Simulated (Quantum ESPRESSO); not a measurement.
## A series of single points on YbP

System: YbP (Fm-3m, 2 atoms in the cell).
Method: Kohn-Sham DFT of a periodic cell, PBE, SSSP 1.3 efficiency PBE, spin-polarised (Quantum ESPRESSO 7.5).

The 7 runs differ only in the geometry, by an even scaling of the cell at fixed fractional positions. The structure derives from an entry of the Crystallography Open Database.

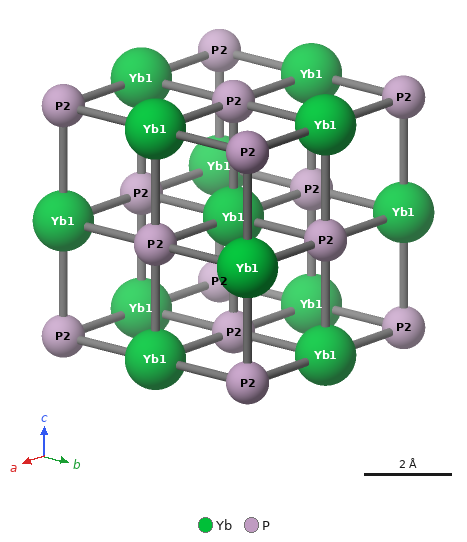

Figure 1. The structure of run 4 (ball-and-stick view of the cell 4 times as large as that of the calculation, set on its symmetry axes, seen at an oblique angle; atoms are numbered from 1 in the order of the input).

## Input of run 4
```
&CONTROL
  calculation = 'scf'
  prefix = 'pwscf'
  outdir = './tmp'
  pseudo_dir = './pseudo'
  tprnfor = .true.
  tstress = .true.
  disk_io = 'low'
/
&SYSTEM
  ibrav = 0
  nat = 2
  ntyp = 2
  ecutwfc = 55
  ecutrho = 440
  nbnd = 25
  occupations = 'smearing'
  smearing = 'fd'
  degauss = 0.00367493
  nspin = 2
  starting_magnetization(1) = 0.0417
  starting_magnetization(2) = 0
/
&ELECTRONS
  conv_thr = 4d-10
  electron_maxstep = 120
  mixing_beta = 0.3
/
ATOMIC_SPECIES
Yb   173.0540 Yb.paw.z_24.atompaw.wentzcovitch.v1.2.upf
P     30.9738 P.pbe-n-rrkjus_psl.1.0.0.UPF
CELL_PARAMETERS angstrom
   0.0000000000    2.7757500000    2.7757500000
   2.7757500000    0.0000000000    2.7757500000
   2.7757500000    2.7757500000    0.0000000000
ATOMIC_POSITIONS crystal
Yb     0.5000000000    0.5000000000    0.5000000000
P      0.0000000000    0.0000000000    0.0000000000
K_POINTS automatic
8 8 8 0 0 0
```

## File pp_density.in of run 4
```
&INPUTPP
  prefix = 'pwscf'
  outdir = './tmp'
  filplot = 'density.dat'
  plot_num = 0
/
&PLOT
  nfile = 1
  filepp(1) = 'density.dat'
  iflag = 3
  output_format = 6
  fileout = 'density.cube'
/
```

## File pp_potential.in of run 4
```
&INPUTPP
  prefix = 'pwscf'
  outdir = './tmp'
  filplot = 'potential.dat'
  plot_num = 11
/
&PLOT
  nfile = 1
  filepp(1) = 'potential.dat'
  iflag = 3
  output_format = 6
  fileout = 'potential.cube'
/
```

## File pp_spin.in of run 4
```
&INPUTPP
  prefix = 'pwscf'
  outdir = './tmp'
  filplot = 'spin.dat'
  plot_num = 6
/
&PLOT
  nfile = 1
  filepp(1) = 'spin.dat'
  iflag = 3
  output_format = 6
  fileout = 'spin.cube'
/
```

Command:
```bash
OMP_NUM_THREADS=1 pw.x -in pw.in > pw.out
OMP_NUM_THREADS=1 pp.x -in pp_density.in > pp_density.out
OMP_NUM_THREADS=1 pp.x -in pp_potential.in > pp_potential.out
OMP_NUM_THREADS=1 pp.x -in pp_spin.in > pp_spin.out
```

Lattice vectors (Å) and fractional positions of run 4:
```
   0.000000    2.775750    2.775750
   2.775750    0.000000    2.775750
   2.775750    2.775750    0.000000
Yb  0.500000  0.500000  0.500000
P   0.000000  0.000000  0.000000
```

Run 2 has the same physical settings and fractional positions; its lattice vectors (Å) are:
```
   0.000000    2.738235    2.738235
   2.738235    0.000000    2.738235
   2.738235    2.738235    0.000000
```

## Results, with one run withheld

```csv
run,volume per atom (Å³),"free energy per atom, from the lowest run given (meV)",pressure (GPa)
1,20.103,40.49,7.31
2,20.531,?,?
3,20.959,11.19,3.63
4,21.387,3.54,1.98
5,21.814,0.00,0.54
6,22.242,0.18,−0.85
7,22.670,3.74,−2.03
```

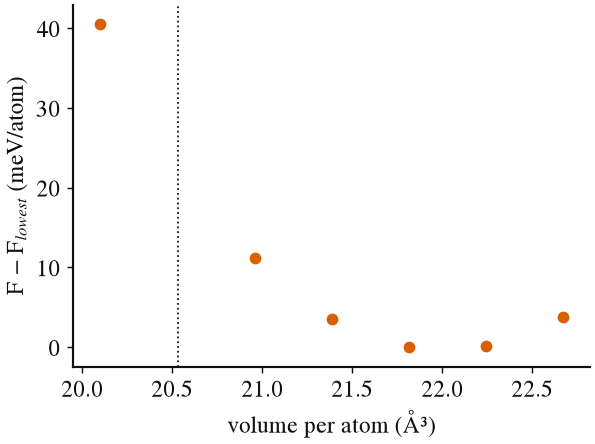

Figure 2. Free energy per atom of the runs given; the dotted line marks run 2.

Fit the runs given and predict run 2.

A cubic polynomial in V^(−2/3) (the Birch–Murnaghan form), fitted to the 6 runs given, misses them by under 0.01 meV per atom. With x = V^(−2/3) − 0.12933 Å⁻², it reads F = 2.2173 + 2595.7 x + 6.531e+05 x² − 2.5778e+05 x³ (meV per atom). At run 2 it gives 23.35 meV per atom, and the run itself gives 23.35. The slope of the fit gives a pressure −dF/dV of 5.45 GPa there, and the run prints 5.29 GPa. The two needn't agree exactly: the fit is approximate, and the printed stress carries an error of its own. The fit has its minimum at 22.005 Å³ per atom, where V d²F/dV² gives 68.7 GPa: the bulk modulus at this level, since symmetry fixes the shape and the positions.

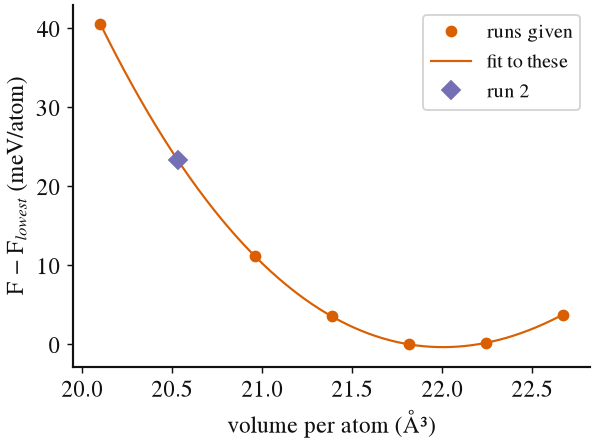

Figure 3. The fit and the withheld run.

## Some lines of the output (run 2)
```
[...]
     total energy              =   -1025.32898677 Ry
     total energy              =   -1025.32904120 Ry
     total energy              =   -1025.32902381 Ry
     total energy              =   -1025.32904279 Ry
     total energy              =   -1025.32904298 Ry
     total energy              =   -1025.32904316 Ry
     total energy              =   -1025.32904327 Ry
     total energy              =   -1025.32904338 Ry
     total energy              =   -1025.32904340 Ry
     the Fermi energy is    12.4958 ev
!    total energy              =   -1025.32904340 Ry
     The total energy is F=E-TS. E is the sum of the following terms:
     Computing stress (Cartesian axis) and pressure
          total   stress  (Ry/bohr**3)                   (kbar)     P=       52.91
```

Cost: 7 timed runs behind this (PBE single point; inputs of 2 atoms) needed 1.9 to 2.5 min of wall time each (median 2.2 min), on one thread of Arm Neoverse V2. The hosts were shared, so the times are rough.
